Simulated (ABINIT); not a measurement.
## Positron calculation of GaAs (part 1 of 2)

The run: positron calculation of GaAs (F-43m, 2 atoms in the cell). Method and program: Kohn-Sham DFT of a periodic cell, PBEsol, JTH PAW PBE v2.0 sp, no spin polarisation (ABINIT 10.8.3).

The structure derives from an entry of the Crystallography Open Database.

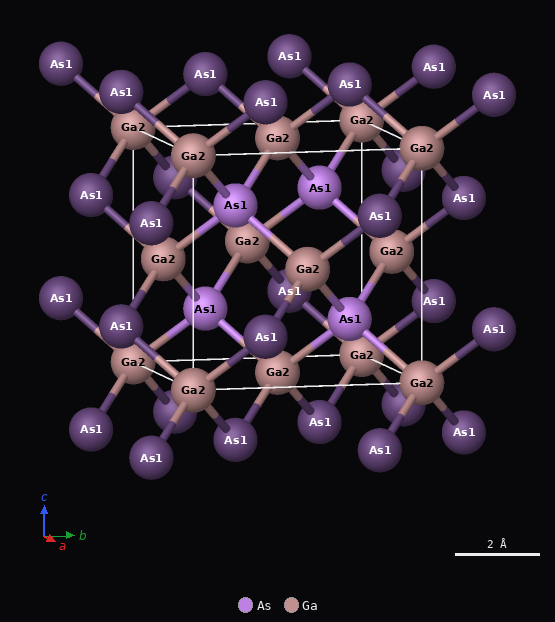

Fig. 1: The structure (ball-and-stick view of the cell 4 times as large as that of the calculation, set on its symmetry axes, seen slightly off an axis; neighbours outside the cell are drawn fainter; atoms are numbered from 1 in the order of the input).

## Input
```
# Datasets
ndtset 2

# Pseudopotentials
pp_dirpath "./"
pseudos "As.GGA_PBE-JTH_sp.xml, Ga.GGA_PBE-JTH.xml"

# Structure
acell 3.9977696088 3.9977696088 3.9977696088 Angstrom
rprim
     0.0000000000     0.7071067812     0.7071067812
     0.7071067812     0.0000000000     0.7071067812
     0.7071067812     0.7071067812     0.0000000000
ntypat 2
znucl 33 31
natom 2
typat 1 2
xred
            3/4            3/4            3/4
            0.0            0.0            0.0

# Plane-wave basis
ecut 326.536635 eV
pawecutdg 24.0

# Exchange and correlation
ixc -116133

# SCF cycle
nstep 80

# Output
iomode 3
prteig 0
prtebands 0
prtwf 0

# Dataset 1: electrons
kptopt1 1
ngkpt1 6 6 6
nshiftk1 1
shiftk1 0.0 0.0 0.0
nband1 13
occopt1 3
tsmear1 0.05 eV
tolvrs1 1.0e-10
prtden1 1

# Dataset 2: positron in the electrons' density
positron2 1
ixcpositron2 3
getden2 1
kptopt2 0
nkpt2 1
kpt2 0.0 0.0 0.0
nband2 1
occopt2 2
occ2 1.0
posocc2 1.0
toldfe2 1.0e-9
optforces2 0
optstress2 0
prtden2 0
```

Run as:
```bash
abinit run.abi > log 2>&1
```

## Log
```
.Version 10.8.3 of ABINIT
 DATASET    1 : space group F-4 3 m (#216); Bravais cF (face-center cubic)
================================================================================
 Values of the parameters that define the memory need for DATASET  1.
     intxc =       0    ionmov =       0      iscf =      17    lmnmax =      18
     lnmax =       6     mgfft =      24  mpssoang =       3    mqgrid =    3001
     natom =       2  nloc_mem =       2    nspden =       1   nspinor =       1
    nsppol =       1      nsym =      24    n1xccc =       1    ntypat =       2
    occopt =       3   xclevel =       2
       mpw =         612          nfft =       13824          nkpt =          16
 PAW method is used; the additional fine FFT grid is defined by:
   mgfftf=        36    nfftf =     46656
================================================================================
================================================================================

 DATASET    2 : space group F-4 3 m (#216); Bravais cF (face-center cubic)
================================================================================
 Values of the parameters that define the memory need for DATASET  2.
     intxc =       0    ionmov =       0      iscf =      17    lmnmax =      18
     lnmax =       6     mgfft =      24  mpssoang =       3    mqgrid =    3001
     natom =       2  nloc_mem =       2    nspden =       1   nspinor =       1
    nsppol =       1      nsym =      24    n1xccc =       1    ntypat =       2
    occopt =       2   xclevel =       2
       mpw =         305          nfft =       13824          nkpt =           1
 PAW method is used; the additional fine FFT grid is defined by:
   mgfftf=        36    nfftf =     46656
================================================================================
================================================================================

--------------------------------------------------------------------------------
------------- Echo of variables that govern the present computation ------------
--------------------------------------------------------------------------------
 -outvars: echo values of preprocessed input variables --------
            acell      7.5546896751E+00  7.5546896751E+00  7.5546896751E+00 Bohr
              amu      7.49215900E+01  6.97230000E+01
             ecut      1.20000000E+01 Hartree
           getden1          0
           getden2          1
              ixc     -116133
      ixcpositron1          1
      ixcpositron2          3
           jdtset        1    2
           kptopt1          1
           kptopt2          0
         kptrlatt        6    0    0      0    6    0      0    0    6
          kptrlen1     4.53281381E+01
          kptrlen2     3.00000000E+01
            natom           2
            nband1         13
            nband2          1
           ndtset           2
            ngfft          24      24      24
          ngfftdg          36      36      36
             nkpt1         16
             nkpt2          1
            nstep          80
             nsym          24
           ntypat           2
           occopt1          3
           occopt2          2
        optforces1          2
        optforces2          0
        optstress1          1
        optstress2          0
        pawecutdg      2.40000000E+01 Hartree
         positron1          0
         positron2          1
           prtden1          1
           prtden2          0
        prtebands           0
           prteig           0
            prtwf           0
            rprim      0.0000000000E+00  7.0710678120E-01  7.0710678120E-01
                       7.0710678120E-01  0.0000000000E+00  7.0710678120E-01
                       7.0710678120E-01  7.0710678120E-01  0.0000000000E+00
           shiftk1     0.00000000E+00  0.00000000E+00  0.00000000E+00
           shiftk2     5.00000000E-01  5.00000000E-01  5.00000000E-01
          spgroup         216
           toldfe1     0.00000000E+00 Hartree
           toldfe2     1.00000000E-09 Hartree
           tolvrs1     1.00000000E-10
           tolvrs2     0.00000000E+00
           tsmear1     1.83746611E-03 Hartree
           tsmear2     1.00000000E-02 Hartree
            typat      1  2
           useylm           1
           xangst      4.2402750001E+00  4.2402750001E+00  4.2402750001E+00
                       0.0000000000E+00  0.0000000000E+00  0.0000000000E+00
            xcart      8.0129584487E+00  8.0129584487E+00  8.0129584487E+00
                       0.0000000000E+00  0.0000000000E+00  0.0000000000E+00
             xred      7.5000000000E-01  7.5000000000E-01  7.5000000000E-01
                       0.0000000000E+00  0.0000000000E+00  0.0000000000E+00
            znucl       33.00000   31.00000

================================================================================

 chkinp: Checking input parameters for consistency, jdtset=   1.

 chkinp: Checking input parameters for consistency, jdtset=   2.

================================================================================
== DATASET  1 ==================================================================

--- !DatasetInfo
iteration_state: {dtset: 1, }
dimensions: {natom: 2, nkpt: 16, mband: 13, nsppol: 1, nspinor: 1, nspden: 1, mpw: 612, }
cutoff_energies: {ecut:  12.0, pawecutdg:  24.0, }
electrons: {nelect:   1.80000000E+01, charge:   0.00000000E+00, occopt:   3.00000000E+00, tsmear:   1.83746611E-03, }
meta: {optdriver: 0, ionmov: 0, optcell: 0, iscf: 17, paral_kgb: 0, }
...

 Real(R)+Recip(G) space primitive vectors, cartesian coordinates (Bohr,Bohr^-1):
 R(1)=  0.0000000  5.3419723  5.3419723  G(1)= -0.0935984  0.0935984  0.0935984
 R(2)=  5.3419723  0.0000000  5.3419723  G(2)=  0.0935984 -0.0935984  0.0935984
 R(3)=  5.3419723  5.3419723  0.0000000  G(3)=  0.0935984  0.0935984 -0.0935984
 Unit cell volume ucvol=  3.0488418E+02 bohr^3
 Angles (23,13,12)=  6.00000000E+01  6.00000000E+01  6.00000000E+01 degrees

 Coarse grid specifications (used for wave-functions):

 getcut: wavevector=  0.0000  0.0000  0.0000  ngfft=  24  24  24
         ecut(hartree)=     12.000   => boxcut(ratio)=   2.03722

 Fine grid specifications (used for densities):

 getcut: wavevector=  0.0000  0.0000  0.0000  ngfft=  36  36  36
         ecut(hartree)=     24.000   => boxcut(ratio)=   2.16080

--- Pseudopotential description ------------------------------------------------
- pspini: atom type   1  psp file is ./As.GGA_PBE-JTH_sp.xml
 Pseudopotential format is: paw10
 basis_size (lnmax)=  4 (lmn_size=  8), orbitals=   0   0   1   1
 Spheres core radius: rc_sph= 2.10391912
 Shapefunction is BESSEL type: shapef(r,l)=aa(1,l)*jl(q(1,l)*r)+aa(2,l)*jl(q(2,l)*r)
 Radius for shape functions =  1.80731519
 Compensation charge density is not taken into account in XC energy/potential

- pspini: atom type   2  psp file is ./Ga.GGA_PBE-JTH.xml
 Pseudopotential format is: paw10
 basis_size (lnmax)=  6 (lmn_size= 18), orbitals=   0   0   1   1   2   2
 Spheres core radius: rc_sph= 2.10359248
 Shapefunction is BESSEL type: shapef(r,l)=aa(1,l)*jl(q(1,l)*r)+aa(2,l)*jl(q(2,l)*r)
 Radius for shape functions =  1.80829011
 Compensation charge density is not taken into account in XC energy/potential

   1.08642507E+03                                ecore*ucvol(ha*bohr**3)
--------------------------------------------------------------------------------

================================================================================

--- !BeginCycle
iteration_state: {dtset: 1, }
solver: {iscf: 17, nstep: 80, nline: 4, wfoptalg: 10, }
tolerances: {tolvrs: 1.00E-10, }
...

     iter   Etot(hartree)      deltaE(h)  residm     nres2
 ETOT  1  -85.487096476439    -8.549E+01 5.617E-02 1.258E+00
 ETOT  2  -85.516180005489    -2.908E-02 6.014E-03 1.486E-01
 ETOT  3  -85.515668537262     5.115E-04 8.627E-05 1.612E-02
 ETOT  4  -85.515636620712     3.192E-05 1.413E-04 1.801E-03
 ETOT  5  -85.515657647987    -2.103E-05 6.401E-06 3.805E-04
 ETOT  6  -85.515667163435    -9.515E-06 8.317E-06 2.088E-05
 ETOT  7  -85.515667072880     9.056E-08 5.756E-07 2.350E-06
 ETOT  8  -85.515667121817    -4.894E-08 1.678E-06 1.244E-07
 ETOT  9  -85.515667122687    -8.698E-10 1.118E-07 8.714E-09
 ETOT 10  -85.515667122843    -1.558E-10 3.197E-07 1.323E-09
 ETOT 11  -85.515667122871    -2.865E-11 2.130E-08 1.945E-10
 ETOT 12  -85.515667122871     2.274E-13 6.185E-08 2.289E-11

 At SCF step   12       nres2   =  2.29E-11 < tolvrs=  1.00E-10 =>converged.

 Cartesian components of stress tensor (hartree/bohr^3)
  sigma(1 1)=  3.14103020E-05  sigma(3 2)=  0.00000000E+00
  sigma(2 2)=  3.14103020E-05  sigma(3 1)=  0.00000000E+00
  sigma(3 3)=  3.14103020E-05  sigma(2 1)=  0.00000000E+00

--- !ResultsGS
iteration_state: {dtset: 1, }
comment   : Summary of ground state results
lattice_vectors:
- [  0.0000000,   5.3419723,   5.3419723, ]
- [  5.3419723,   0.0000000,   5.3419723, ]
- [  5.3419723,   5.3419723,   0.0000000, ]
lattice_lengths: [   7.55469,    7.55469,    7.55469, ]
lattice_angles: [ 60.000,  60.000,  60.000, ] # degrees, (23, 13, 12)
lattice_volume:   3.0488418E+02
convergence: {deltae:  2.274E-13, res2:  2.289E-11, residm:  6.185E-08, diffor: null, }
etotal    :  -8.55156671E+01
entropy   :   0.00000000E+00
fermie    :   6.87027505E-02
cartesian_stress_tensor: # hartree/bohr^3
- [  3.14103020E-05,   0.00000000E+00,   0.00000000E+00, ]
- [  0.00000000E+00,   3.14103020E-05,   0.00000000E+00, ]
- [  0.00000000E+00,   0.00000000E+00,   3.14103020E-05, ]
pressure_GPa:  -9.2412E-01
xred      :
- [  7.5000E-01,   7.5000E-01,   7.5000E-01, As]
- [  0.0000E+00,   0.0000E+00,   0.0000E+00, Ga]
cartesian_forces: # hartree/bohr
- [  1.89020441E-29,  -3.15034068E-29,  -6.30068136E-30, ]
- [ -1.89020441E-29,   3.15034068E-29,   6.30068136E-30, ]
force_length_stats: {min:   3.72753336E-29, max:   3.72753336E-29, mean:   3.72753336E-29, }
...

 Integrated electronic density in atomic spheres:
 ------------------------------------------------
 Atom  Sphere_radius  Integrated_density
    1        2.10392          2.74653052
    2        2.10359         11.06755925

================================================================================

 ----iterations are completed or convergence reached----

 Mean square residual over all n,k,spin=   29.772E-11; max=  61.853E-09
 reduced coordinates (array xred) for    2 atoms
       0.750000000000      0.750000000000      0.750000000000
       0.000000000000      0.000000000000      0.000000000000
 rms dE/dt=  1.8229E-28; max dE/dt=  1.3463E-28; dE/dt below (all hartree)
    1       0.000000000000      0.000000000000      0.000000000000
    2      -0.000000000000      0.000000000000     -0.000000000000

 cartesian coordinates (angstrom) at end:
    1      4.24027500008663     4.24027500008663     4.24027500008663
    2      0.00000000000000     0.00000000000000     0.00000000000000

 cartesian forces (hartree/bohr) at end:
    1      0.00000000000000    -0.00000000000000    -0.00000000000000
    2     -0.00000000000000     0.00000000000000     0.00000000000000
 frms,max,avg= 2.1520924E-29 3.1503407E-29   0.000E+00  0.000E+00  0.000E+00 h/b
```
